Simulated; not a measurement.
Run report: FeHO2, single-point calculation (part 1 of 2)

System: FeHO2 (16 atoms in the cell).
Method: DFT, PBE, plane waves, PAW, Ueff = 4 eV on Fe d, spin-polarised.

The run did not end well. Figures and captions count atoms from 1; the log counts them from 0 in places.

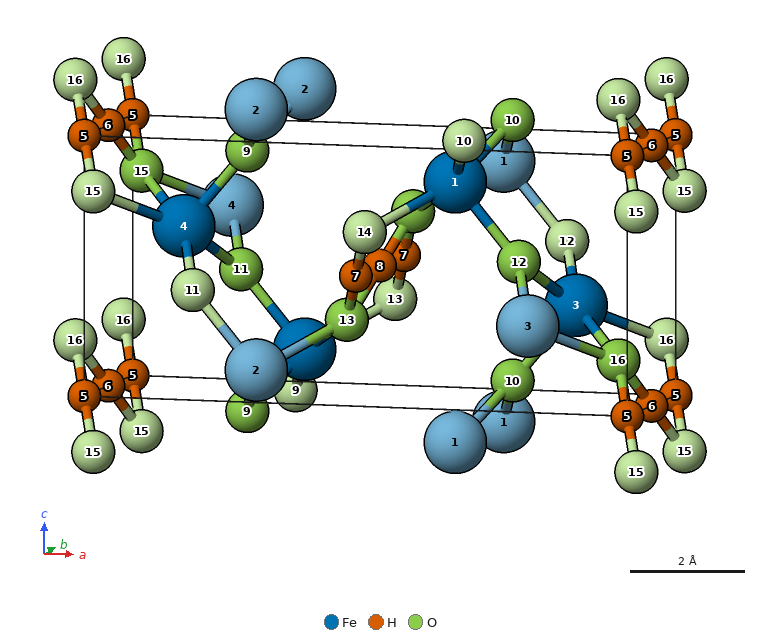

Fig. 1: The structure (ball-and-stick view of the cell of the calculation, seen slightly off an axis; neighbours outside the cell are drawn fainter; atoms are numbered from 1 in the order of the input).

What the run reported:

| quantity | value |
| --- | --- |
| outcome | not converged |
| space group (tolerance 0.01 Å) | Pnma (62) |
| hardware | 4 threads of AMD EPYC (Zen 5), 64 GiB of memory available, shared host |
| wall time | 2.6 min (CPU time 9.9 min) |
| peak memory | 2.7 GiB |

Diagnosis:

Settings chosen away from the usual ones: hamiltonian.hubbard = {"sites": [{"species": "Fe", "l": "d", "u_eff": 4.0}], "double_counting": "amf"}. The run did not converge. At least one of its steps failed, so the values that rest on that step are not results. The source structure is a doubtful database entry.

The input:
```yaml
crystal:
  lattice:
    - [10.0, 0.0, 0.0]
    - [0.0, 3.03, 0.0]
    - [0.0, 0.0, 4.64]
  atoms:
    - { symbol: Fe, position: [0.6609734038, 0.25, 0.85372129], spin: 5.0 }
    - { symbol: Fe, position: [0.3390265962, 0.75, 0.14627871], spin: 5.0 }
    - { symbol: Fe, position: [0.8390265962, 0.75, 0.35372129], spin: 5.0 }
    - { symbol: Fe, position: [0.1609734038, 0.25, 0.64627871], spin: 5.0 }
    - { symbol: H, position: [0.0, 0.0, 0.0] }
    - { symbol: H, position: [0.0, 0.5, 0.0] }
    - { symbol: H, position: [0.5, 0.0, 0.5] }
    - { symbol: H, position: [0.5, 0.5, 0.5] }
    - { symbol: O, position: [0.2779663954, 0.25, -0.0558400203] }
    - { symbol: O, position: [0.7220336046, 0.75, 1.0558400203] }
    - { symbol: O, position: [0.2220336046, 0.75, 0.4441599797] }
    - { symbol: O, position: [0.7779663954, 0.25, 0.5558400203] }
    - { symbol: O, position: [0.4612546473, 0.25, 0.3086574379] }
    - { symbol: O, position: [0.5387453527, 0.75, 0.6913425621] }
    - { symbol: O, position: [0.0387453527, 0.75, -0.1913425621] }
    - { symbol: O, position: [0.9612546473, 0.25, 1.1913425621] }
magnetization:
  spin_polarized: true
kpoints:
  mp_grid: { grid: [5, 15, 10] }
scf:
  occupations: { method: fermi_dirac, width: 0.05 }
hamiltonian:
  xc: pbe
  pseudopotentials: { kind: paw }
  hubbard: { sites: [{ species: Fe, l: d, u_eff: 4.0 }], double_counting: amf }
output:
  forces: true
  stress: true
  populations: true
  efg:
    quadrupole_moments_barn: { Fe: 0.16, H: 0.00285783, O: -0.02558 }
    contact_densities: true
```

Launch command:
```bash
dft run input.yaml --threads 4 --pin off --max-ram 8192MiB --backend cpu --events-out ev --progress --plain --runs-dir out
```

The program's output:
```
Fe: projections on atomic orbitals take those of the free atom [Ne] 3s2 3p6 3d6 4s2, of charge +0.00 (hamiltonian.pseudopotentials.projection_atoms); the dataset's partial waves leave at most 1.1e-6 of an orbital's norm unspanned inside its sphere
H: projections on atomic orbitals take those of the free atom 1s1, of charge +0.00 (hamiltonian.pseudopotentials.projection_atoms); the dataset's partial waves leave at most 1.2e-11 of an orbital's norm unspanned inside its sphere
O: projections on atomic orbitals take those of the free atom [He] 2s2 2p4, of charge +0.00 (hamiltonian.pseudopotentials.projection_atoms); the dataset's partial waves leave at most 1.9e-8 of an orbital's norm unspanned inside its sphere
Engine: dft, x86_64-unknown-linux-gnu
Pseudopotentials: kind: paw
Pseudopotential: Fe, paw, valence charge 16, recommended cutoff 420 eV (normal), Fe.paw
Pseudopotential: H, paw, valence charge 1, recommended cutoff 420 eV (normal), H.paw
Pseudopotential: O, paw, valence charge 6, recommended cutoff 420 eV (normal), O.paw
Functional definition: PBE
  parameter kappa = 0.804
  parameter beta = 0.06672455060314922
  exchange = pbe_x(kappa = kappa, mu = beta*pi^2/3)
  correlation = pbe_c(beta = beta)
Crystal: 16 atoms, lattice volume = 140.592 Å³
Basis set: ecut = 420 eV, 2741 PW (Γ), exchange–correlation on 144×48×64 points (8 copies of the dense FFT grid, shifted against one another)
Bands: 84, of which v1, the nominal top of the filled ones, is band 58 counted from 1 (57 counted from 0)
Symmetry: 8 space group operations
Space group: Pnma (ITA 62), of the structure as read, at distance tolerance 5.2e-5 Å
Magnetic group: BNS 62.441 (UNI 539), of the structure as read, at distance tolerance 5.2e-5 Å
k-points: 144 of 750
Non-local potential: Fe, projectors of the file, l = 0: 3, l = 1: 2, l = 2: 3, l = 3: 1
Non-local potential: H, projectors of the file, l = 0: 2, l = 1: 1
Non-local potential: O, projectors of the file, l = 0: 2, l = 1: 2, l = 2: 1
PAW form: soft (Blöchl's): semilocal exchange-correlation on the pseudo side does not see the compensation charge
PAW one-centre angular grid: Fe, 590 points (default); XC on 64 Gauss nodes
PAW one-centre angular grid: H, 110 points (default); XC on 64 Gauss nodes
PAW one-centre angular grid: O, 110 points (default); XC on 64 Gauss nodes
Initial density: superposition of atomic densities (chi_scale 0.1, normalization cell, long waves kept (reshape's long-wave potential 0.12 eV rms))
Starting moments: Σ|m| = 20 μB on 4 of 16 sites
Initial wavefunctions: pseudopotential atomic-orbital guess
Functional: x = pbe(κ = 0.804, μ = 0.2195149727645171), c = pbe(β = 0.06672455060314922)
SCF iter   1: F=—  HF=-22530.489436 eV  |F-HF|=—  |Δ(HF+E_count)|=         —  Δρ=3.86e-1 (↑9.94e-2 ↓3.86e-1)  dr2=2.65e2  dr2_m=4.90e1  M=7.880 μB ∫|m|=9.059 μB  β_m=0.30  ethr=3.10e-3  ⟨swp⟩=6.0  Hψ=87994  notcnv=0  defer=85
preconditioner: auto → Kerker (q_TF=auto, 2.642 Å⁻¹)  [metal: Δε(μ)=0.001 eV  Ē_g=14.078 eV  σ=0.050 eV  W_gap=0.01  n_scr=44 (ndim 8)  ℏωp=28.7 eV  f_vac=0.000  D(μ)=11.20/eV (n_scr^D=130)]
spin=Collinear: Kerker preconditioning applied to the charge; magnetization (m = ρ↑ − ρ↓) channel mixes plain (no charge-response kernel on spin).
SCF iter   2: F=—  HF=-22524.622853 eV  |F-HF|=—  |Δ(HF+E_count)|=    5.87e0  Δρ=1.06e-1 (↑9.38e-2 ↓1.06e-1)  dr2=3.85e1  dr2_m=1.04e0  M=18.397 μB ∫|m|=18.397 μB  β_m=1.00  ethr=3.10e-3  ⟨swp⟩=4.0  Hψ=57642  notcnv=0  defer=3502
SCF iter   3: F=—  HF=-22518.420028 eV  |F-HF|=—  |Δ(HF+E_count)|=    6.20e0  Δρ=5.65e-2 (↑5.65e-2 ↓4.24e-2)  dr2=1.07e1  dr2_m=1.15e-1  M=17.906 μB ∫|m|=17.906 μB  β_m=0.30  ethr=3.10e-3  ⟨swp⟩=3.1  Hψ=47708  notcnv=0  defer=3526
SCF iter   4: F=—  HF=-22518.608550 eV  |F-HF|=—  |Δ(HF+E_count)|=   1.89e-1  Δρ=1.13e-1 (↑5.10e-2 ↓1.13e-1)  dr2=1.07e1  dr2_m=7.20e0  M=12.865 μB ∫|m|=12.986 μB  β_m=0.30  ethr=3.10e-3  ⟨swp⟩=2.9  Hψ=49707  notcnv=0  defer=3558
SCF iter   5: F=—  HF=-22520.220739 eV  |F-HF|=—  |Δ(HF+E_count)|=    1.61e0  Δρ=6.16e-2 (↑6.16e-2 ↓3.54e-2)  dr2=9.18e0  dr2_m=5.48e-1  M=15.332 μB ∫|m|=15.344 μB  β_m=1.00  ethr=3.10e-3  ⟨swp⟩=3.0  Hψ=49259  notcnv=0  defer=3508
SCF iter   6: F=—  HF=-22520.043366 eV  |F-HF|=—  |Δ(HF+E_count)|=   1.77e-1  Δρ=6.15e-2 (↑4.04e-2 ↓6.15e-2)  dr2=1.71e0  dr2_m=2.80e0  M=12.000 μB ∫|m|=12.283 μB  β_m=0.30  ethr=3.10e-3  ⟨swp⟩=3.1  Hψ=47178  notcnv=0  defer=3536
SCF iter   7: F=—  HF=-22521.948501 eV  |F-HF|=—  |Δ(HF+E_count)|=    1.91e0  Δρ=6.19e-2 (↑3.38e-2 ↓6.19e-2)  dr2=4.92e0  dr2_m=1.45e0  M=11.881 μB ∫|m|=12.094 μB  β_m=0.30  ethr=1.48e-3  ⟨swp⟩=2.8  Hψ=47359  notcnv=0  defer=3557
SCF iter   8: F=—  HF=-22521.986977 eV  |F-HF|=—  |Δ(HF+E_count)|=   3.85e-2  Δρ=2.79e-2 (↑2.79e-2 ↓2.32e-2)  dr2=8.17e-2  dr2_m=7.92e-1  M=12.000 μB ∫|m|=12.170 μB  β_m=1.00  ethr=1.48e-3  ⟨swp⟩=2.9  Hψ=45788  notcnv=0  defer=3570
SCF iter   9: F=—  HF=-22522.394263 eV  |F-HF|=—  |Δ(HF+E_count)|=   4.07e-1  Δρ=6.37e-3 (↑6.37e-3 ↓4.22e-3)  dr2=3.06e-2  dr2_m=1.22e-2  M=11.996 μB ∫|m|=12.123 μB  β_m=0.30  ethr=7.04e-5  ⟨swp⟩=2.0  Hψ=45360  notcnv=0  defer=3543
SCF iter  10: F=—  HF=-22522.755848 eV  |F-HF|=—  |Δ(HF+E_count)|=   3.62e-1  Δρ=4.45e-3 (↑4.03e-3 ↓4.45e-3)  dr2=1.30e-2  dr2_m=1.92e-2  M=11.993 μB ∫|m|=12.094 μB  β_m=0.30  ethr=2.64e-5  ⟨swp⟩=2.2  Hψ=43326  notcnv=0  defer=3543
Mixer restart at iter 10: flushing history
spin-set hold released at iteration 10 (site moments contracting): the magnetisation degrees of freedom join the quasi-Newton model from the next iteration; the mixer history was flushed
SCF iter  11: F=—  HF=-22522.977257 eV  |F-HF|=—  |Δ(HF+E_count)|=   2.21e-1  Δρ=7.75e-3 (↑7.75e-3 ↓2.98e-3)  dr2=2.04e-2  dr2_m=3.55e-2  M=11.988 μB ∫|m|=12.067 μB  β_m=0.65  ethr=1.12e-5  ⟨swp⟩=2.1  Hψ=35338  notcnv=0  defer=3543
SCF iter  12: F=—  HF=-22523.348647 eV  |F-HF|=—  |Δ(HF+E_count)|=   3.71e-1  Δρ=1.00e-2 (↑8.23e-3 ↓1.00e-2)  dr2=5.26e-2  dr2_m=8.17e-2  M=11.809 μB ∫|m|=11.846 μB  β_m=0.82  ethr=1.12e-5  ⟨swp⟩=2.7  Hψ=46241  notcnv=0  defer=3548
SCF iter  13: F=—  HF=-22523.502933 eV  |F-HF|=—  |Δ(HF+E_count)|=   1.54e-1  Δρ=7.98e-3 (↑7.98e-3 ↓1.35e-3)  dr2=6.64e-2  dr2_m=2.29e-2  M=11.833 μB ∫|m|=11.845 μB  β_m=0.91  ethr=1.12e-5  ⟨swp⟩=2.1  Hψ=47588  notcnv=0  defer=3565
SCF iter  14: F=—  HF=-22523.523513 eV  |F-HF|=—  |Δ(HF+E_count)|=   2.06e-2  Δρ=3.96e-3 (↑8.79e-4 ↓3.96e-3)  dr2=1.89e-2  dr2_m=5.19e-3  M=11.711 μB ∫|m|=11.723 μB  β_m=0.96  ethr=1.12e-5  ⟨swp⟩=2.4  Hψ=41890  notcnv=0  defer=3565
SCF iter  15: F=—  HF=-22523.526169 eV  |F-HF|=—  |Δ(HF+E_count)|=   2.66e-3  Δρ=2.69e-3 (↑1.46e-3 ↓2.69e-3)  dr2=1.26e-2  dr2_m=2.38e-3  M=11.672 μB ∫|m|=11.685 μB  β_m=0.88  ethr=1.12e-5  ⟨swp⟩=2.0  Hψ=34446  notcnv=0  defer=3561
SCF iter  16: F=—  HF=-22523.525755 eV  |F-HF|=—  |Δ(HF+E_count)|=   4.14e-4  Δρ=9.40e-4 (↑5.21e-4 ↓9.40e-4)  dr2=7.11e-4  dr2_m=5.04e-4  M=11.658 μB ∫|m|=11.671 μB  β_m=0.94  ethr=1.09e-5  ⟨swp⟩=2.2  Hψ=29615  notcnv=0  defer=3561
SCF iter  17: F=—  HF=-22523.527058 eV  |F-HF|=—  |Δ(HF+E_count)|=   1.30e-3  Δρ=6.81e-4 (↑4.96e-4 ↓6.81e-4)  dr2=3.90e-4  dr2_m=3.10e-4  M=11.616 μB ∫|m|=11.629 μB  β_m=0.97  ethr=6.13e-7  ⟨swp⟩=2.0  Hψ=32348  notcnv=0  defer=3561
SCF iter  18: F=—  HF=-22523.529783 eV  |F-HF|=—  |Δ(HF+E_count)|=   2.73e-3  Δρ=7.28e-4 (↑7.28e-4 ↓6.82e-4)  dr2=6.39e-4  dr2_m=4.14e-4  M=11.507 μB ∫|m|=11.520 μB  β_m=0.29  ethr=3.36e-7  ⟨swp⟩=2.2  Hψ=38211  notcnv=0  defer=3561
SCF iter  19: F=—  HF=-22523.531458 eV  |F-HF|=—  |Δ(HF+E_count)|=   1.67e-3  Δρ=6.68e-4 (↑5.02e-4 ↓6.68e-4)  dr2=2.02e-4  dr2_m=3.63e-4  M=11.422 μB ∫|m|=11.436 μB  β_m=0.99  ethr=3.36e-7  ⟨swp⟩=2.3  Hψ=38318  notcnv=0  defer=3561
SCF iter  20: F=—  HF=-22523.531998 eV  |F-HF|=—  |Δ(HF+E_count)|=   5.40e-4  Δρ=7.80e-4 (↑5.59e-4 ↓7.80e-4)  dr2=7.01e-4  dr2_m=3.87e-4  M=11.396 μB ∫|m|=11.409 μB  β_m=0.04  ethr=1.74e-7  ⟨swp⟩=2.1  Hψ=30650  notcnv=0  defer=3561
SCF iter  21: F=—  HF=-22523.532973 eV  |F-HF|=—  |Δ(HF+E_count)|=   9.75e-4  Δρ=4.58e-4 (↑3.53e-4 ↓4.58e-4)  dr2=6.86e-5  dr2_m=1.58e-4  M=11.344 μB ∫|m|=11.357 μB  β_m=0.47  ethr=1.74e-7  ⟨swp⟩=2.6  Hψ=38646  notcnv=0  defer=3561
SCF iter  22: F=—  HF=-22523.537972 eV  |F-HF|=—  |Δ(HF+E_count)|=   5.00e-3  Δρ=8.92e-4 (↑7.36e-4 ↓8.92e-4)  dr2=2.01e-4  dr2_m=7.55e-4  M=11.072 μB ∫|m|=11.087 μB  β_m=0.29  ethr=5.91e-8  ⟨swp⟩=3.9  Hψ=56676  notcnv=0  defer=3561  recentre
SCF iter  23: F=—  HF=-22523.536090 eV  |F-HF|=—  |Δ(HF+E_count)|=   1.88e-3  Δρ=9.26e-4 (↑7.51e-4 ↓9.26e-4)  dr2=1.64e-4  dr2_m=8.30e-4  M=11.170 μB ∫|m|=11.184 μB  β_m=0.83  ethr=5.91e-8  ⟨swp⟩=2.6  Hψ=43036  notcnv=0  defer=3561
SCF iter  24: F=—  HF=-22523.540878 eV  |F-HF|=—  |Δ(HF+E_count)|=   4.79e-3  Δρ=1.35e-3 (↑1.19e-3 ↓1.35e-3)  dr2=3.76e-4  dr2_m=1.91e-3  M=10.925 μB ∫|m|=10.940 μB  β_m=0.91  ethr=5.91e-8  ⟨swp⟩=3.7  Hψ=53649  notcnv=0  defer=3561  recentre
SCF iter  25: F=—  HF=-22523.538841 eV  |F-HF|=—  |Δ(HF+E_count)|=   2.04e-3  Δρ=1.11e-3 (↑1.10e-3 ↓1.11e-3)  dr2=3.42e-4  dr2_m=1.42e-3  M=11.028 μB ∫|m|=11.042 μB  β_m=0.30  ethr=5.91e-8  ⟨swp⟩=2.9  Hψ=43189  notcnv=0  defer=3564
SCF iter  26: F=—  HF=-22523.536098 eV  |F-HF|=—  |Δ(HF+E_count)|=   2.74e-3  Δρ=5.77e-4 (↑4.21e-4 ↓5.77e-4)  dr2=9.81e-5  dr2_m=2.52e-4  M=11.170 μB ∫|m|=11.183 μB  β_m=0.98  ethr=5.91e-8  ⟨swp⟩=3.0  Hψ=44259  notcnv=0  defer=3564
SCF iter  27: F=—  HF=-22523.531017 eV  |F-HF|=—  |Δ(HF+E_count)|=   5.08e-3  Δρ=6.16e-4 (↑5.22e-4 ↓6.16e-4)  dr2=1.66e-4  dr2_m=3.46e-4  M=11.448 μB ∫|m|=11.461 μB  β_m=0.99  ethr=5.91e-8  ⟨swp⟩=4.3  Hψ=60647  notcnv=0  defer=3569
SCF iter  28: F=—  HF=-22523.532671 eV  |F-HF|=—  |Δ(HF+E_count)|=   1.65e-3  Δρ=5.96e-4 (↑5.28e-4 ↓5.96e-4)  dr2=1.78e-4  dr2_m=3.34e-4  M=11.362 μB ∫|m|=11.375 μB  β_m=0.04  ethr=5.91e-8  ⟨swp⟩=2.8  Hψ=42110  notcnv=0  defer=3575
SCF iter  29: F=—  HF=-22523.533554 eV  |F-HF|=—  |Δ(HF+E_count)|=   8.83e-4  Δρ=5.41e-4 (↑4.20e-4 ↓5.41e-4)  dr2=1.17e-4  dr2_m=2.41e-4  M=11.305 μB ∫|m|=11.318 μB  β_m=0.10  ethr=5.91e-8  ⟨swp⟩=2.5  Hψ=37955  notcnv=0  defer=3575
SCF iter  30: F=—  HF=-22523.538000 eV  |F-HF|=—  |Δ(HF+E_count)|=   4.45e-3  Δρ=7.22e-4 (↑6.05e-4 ↓7.22e-4)  dr2=1.10e-4  dr2_m=4.96e-4  M=11.069 μB ∫|m|=11.083 μB  β_m=0.54  ethr=5.91e-8  ⟨swp⟩=3.8  Hψ=54370  notcnv=0  defer=3575
SCF iter  31: F=—  HF=-22523.544019 eV  |F-HF|=—  |Δ(HF+E_count)|=   6.02e-3  Δρ=1.36e-3 (↑1.36e-3 ↓1.34e-3)  dr2=1.95e-4  dr2_m=2.17e-3  M=10.778 μB ∫|m|=10.794 μB  β_m=0.77  ethr=5.91e-8  ⟨swp⟩=4.0  Hψ=61205  notcnv=0  defer=3603  recentre
SCF iter  32: F=—  HF=-22523.538988 eV  |F-HF|=—  |Δ(HF+E_count)|=   5.03e-3  Δρ=1.12e-3 (↑9.40e-4 ↓1.12e-3)  dr2=3.00e-4  dr2_m=1.23e-3  M=11.023 μB ∫|m|=11.037 μB  β_m=0.89  ethr=5.91e-8  ⟨swp⟩=3.8  Hψ=55593  notcnv=0  defer=3603
SCF iter  33: F=—  HF=-22523.541969 eV  |F-HF|=—  |Δ(HF+E_count)|=   2.98e-3  Δρ=1.14e-3 (↑9.03e-4 ↓1.14e-3)  dr2=3.39e-4  dr2_m=1.20e-3  M=10.884 μB ∫|m|=10.899 μB  β_m=0.15  ethr=5.91e-8  ⟨swp⟩=2.8  Hψ=44606  notcnv=0  defer=3612
SCF iter  34: F=—  HF=-22523.543731 eV  |F-HF|=—  |Δ(HF+E_count)|=   1.76e-3  Δρ=1.04e-3 (↑1.03e-3 ↓1.04e-3)  dr2=1.87e-4  dr2_m=1.24e-3  M=10.801 μB ∫|m|=10.817 μB  β_m=0.26  ethr=5.91e-8  ⟨swp⟩=2.9  Hψ=40311  notcnv=0  defer=3615
SCF iter  35: F=—  HF=-22523.550554 eV  |F-HF|=—  |Δ(HF+E_count)|=   6.82e-3  Δρ=1.42e-3 (↑1.42e-3 ↓1.42e-3)  dr2=2.72e-4  dr2_m=2.39e-3  M=10.498 μB ∫|m|=10.517 μB  β_m=0.33  ethr=5.91e-8  ⟨swp⟩=4.1  Hψ=57430  notcnv=0  defer=3624
SCF iter  36: F=—  HF=-22523.540343 eV  |F-HF|=—  |Δ(HF+E_count)|=   1.02e-2  Δρ=7.38e-4 (↑5.17e-4 ↓7.38e-4)  dr2=1.29e-4  dr2_m=4.43e-4  M=10.952 μB ∫|m|=10.966 μB  β_m=0.76  ethr=5.91e-8  ⟨swp⟩=3.7  Hψ=61747  notcnv=0  defer=3627
SCF iter  37: F=—  HF=-22523.538735 eV  |F-HF|=—  |Δ(HF+E_count)|=   1.61e-3  Δρ=7.92e-4 (↑7.72e-4 ↓7.92e-4)  dr2=1.41e-4  dr2_m=6.98e-4  M=11.036 μB ∫|m|=11.051 μB  β_m=0.08  ethr=5.91e-8  ⟨swp⟩=2.8  Hψ=40952  notcnv=0  defer=3604
SCF iter  38: F=—  HF=-22523.541251 eV  |F-HF|=—  |Δ(HF+E_count)|=   2.52e-3  Δρ=7.61e-4 (↑6.47e-4 ↓7.61e-4)  dr2=1.15e-4  dr2_m=5.37e-4  M=10.918 μB ∫|m|=10.933 μB  β_m=0.50  ethr=5.91e-8  ⟨swp⟩=3.0  Hψ=43956  notcnv=0  defer=3604
SCF iter  39: F=—  HF=-22523.557019 eV  |F-HF|=—  |Δ(HF+E_count)|=   1.58e-2  Δρ=1.40e-3 (↑1.40e-3 ↓1.38e-3)  dr2=2.09e-4  dr2_m=2.26e-3  M=10.253 μB ∫|m|=10.275 μB  β_m=0.79  ethr=5.91e-8  ⟨swp⟩=4.0  Hψ=62704  notcnv=0  defer=3629  recentre
SCF iter  40: F=—  HF=-22523.558201 eV  |F-HF|=—  |Δ(HF+E_count)|=   1.18e-3  Δρ=2.61e-3 (↑2.61e-3 ↓2.09e-3)  dr2=1.21e-3  dr2_m=6.49e-3  M=10.180 μB ∫|m|=10.204 μB  β_m=0.41  ethr=5.91e-8  ⟨swp⟩=2.7  Hψ=44822  notcnv=0  defer=3884
SCF iter  41: F=—  HF=-22523.584912 eV  |F-HF|=—  |Δ(HF+E_count)|=   2.67e-2  Δρ=3.20e-3 (↑3.20e-3 ↓2.79e-3)  dr2=1.83e-3  dr2_m=1.04e-2  M=9.532 μB ∫|m|=9.571 μB  β_m=0.82  ethr=5.91e-8  ⟨swp⟩=4.2  Hψ=59791  notcnv=0  defer=3884
SCF iter  42: F=—  HF=-22523.550856 eV  |F-HF|=—  |Δ(HF+E_count)|=   3.41e-2  Δρ=1.94e-3 (↑1.94e-3 ↓1.47e-3)  dr2=1.00e-3  dr2_m=3.34e-3  M=10.451 μB ∫|m|=10.471 μB  β_m=0.91  ethr=5.91e-8  ⟨swp⟩=4.0  Hψ=65141  notcnv=0  defer=4201
SCF iter  43: F=—  HF=-22523.540530 eV  |F-HF|=—  |Δ(HF+E_count)|=   1.03e-2  Δρ=1.65e-3 (↑1.65e-3 ↓1.33e-3)  dr2=5.12e-4  dr2_m=2.60e-3  M=10.915 μB ∫|m|=10.931 μB  β_m=0.74  ethr=5.91e-8  ⟨swp⟩=3.9  Hψ=60963  notcnv=0  defer=4107
SCF iter  44: F=—  HF=-22523.547037 eV  |F-HF|=—  |Δ(HF+E_count)|=   6.51e-3  Δρ=1.57e-3 (↑1.57e-3 ↓1.39e-3)  dr2=2.62e-4  dr2_m=2.62e-3  M=10.628 μB ∫|m|=10.646 μB  β_m=0.87  ethr=5.91e-8  ⟨swp⟩=3.7  Hψ=56515  notcnv=0  defer=4070
SCF iter  45: F=—  HF=-22523.540376 eV  |F-HF|=—  |Δ(HF+E_count)|=   6.66e-3  Δρ=1.48e-3 (↑1.48e-3 ↓1.30e-3)  dr2=2.42e-4  dr2_m=2.31e-3  M=10.930 μB ∫|m|=10.946 μB  β_m=0.59  ethr=5.91e-8  ⟨swp⟩=4.2  Hψ=57600  notcnv=0  defer=4070
SCF iter  46: F=—  HF=-22523.533606 eV  |F-HF|=—  |Δ(HF+E_count)|=   6.77e-3  Δρ=1.59e-3 (↑1.59e-3 ↓1.18e-3)  dr2=5.85e-4  dr2_m=2.22e-3  M=11.271 μB ∫|m|=11.285 μB  β_m=0.59  ethr=5.91e-8  ⟨swp⟩=4.3  Hψ=60211  notcnv=0  defer=4022
SCF iter  47: F=—  HF=-22523.525588 eV  |F-HF|=—  |Δ(HF+E_count)|=   8.02e-3  Δρ=2.21e-3 (↑2.21e-3 ↓1.79e-3)  dr2=7.45e-4  dr2_m=4.68e-3  M=11.637 μB ∫|m|=11.651 μB  β_m=0.91  ethr=5.91e-8  ⟨swp⟩=3.9  Hψ=60147  notcnv=0  defer=3897
SCF iter  48: F=—  HF=-22523.519587 eV  |F-HF|=—  |Δ(HF+E_count)|=   6.00e-3  Δρ=3.12e-3 (↑3.12e-3 ↓2.68e-3)  dr2=1.14e-3  dr2_m=9.97e-3  M=11.769 μB ∫|m|=11.782 μB  β_m=0.21  ethr=5.91e-8  ⟨swp⟩=3.0  Hψ=45786  notcnv=0  defer=3828
```
